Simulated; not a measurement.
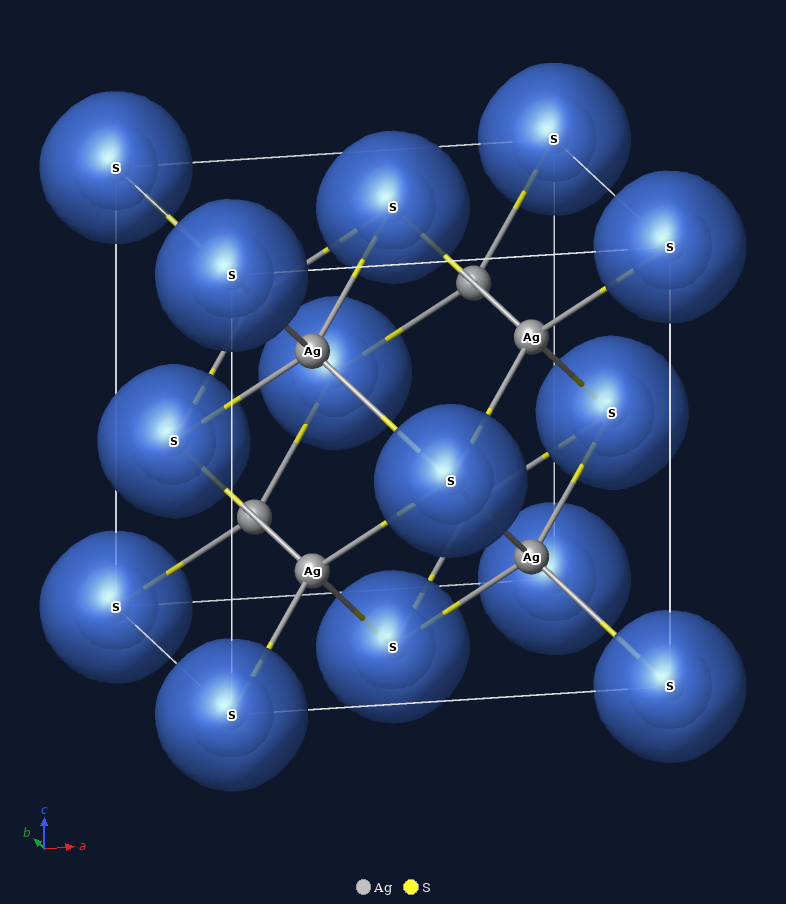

The picture shows: Ag₂S. Isosurface of the ELF at 0.75 (blue), seen slightly off an axis. Core shells and regions of very low density are left out. Sticks mark near contacts.

Space group Fm-3m; a structure from a database of computed crystals, not necessarily the ambient phase.

All numbers below come from an electronic-structure code, Kohn-Sham DFT of a periodic cell, PBE, built-in PAW.

In a PAW calculation such maps are meaningful between the atoms, not at the nuclei.

The calculation's input:

```
crystal:
  lattice:
    - [0.0, 3.123988, 3.123988]
    - [3.123988, 0.0, 3.123988]
    - [3.123988, 3.123988, 0.0]
  atoms:
    - { symbol: Ag, position: [0.25, 0.25, 0.25] }
    - { symbol: Ag, position: [0.75, 0.75, 0.75] }
    - { symbol: S, position: [0.0, 0.0, 0.0] }
hamiltonian:
  xc: pbe
  pseudopotentials: { kind: paw }
kpoints:
  mp_grid: { grid: [7, 7, 7] }
scf:
  occupations: { method: gaussian, width: 0.025 }
output:
  forces: true
  stress: true
  eigenvalues: true
  write_density: true
  write_potential: true
  elf: true
  volumetric_format: npy
```

Command:

```sh
dft run input.yaml --threads 2 --pin off --max-ram 5632MiB --backend cpu --events-out ev --progress --plain --runs-dir out
```

Below, planes, directions and counts refer to the conventional cell (a = 6.25 Å, b = 6.25 Å, c = 6.25 Å, α = 90.00°, β = 90.00°, γ = 90.00°).

Describe the localisation domains.

Answer. The surface consists of four regions wrapped around S (the valence shell of each), counted in one cell of 12 atoms. Any copies at cell faces, edges or corners count once. Profiles from the grid: Ag–S (2.71 Å): the ELF peaks at about 0.85 in the valence shell of S, 0.8 Å from its nucleus, and drops to about 0.15 between the two atoms.

Cost: the PBE single point behind this (3 atoms in its input) took 0.7 s of wall time on 2 threads of Intel Xeon 6975P-C (Granite Rapids), with a peak memory of 0.37 GiB. The host was shared, so the time is rough. The program was a development build.
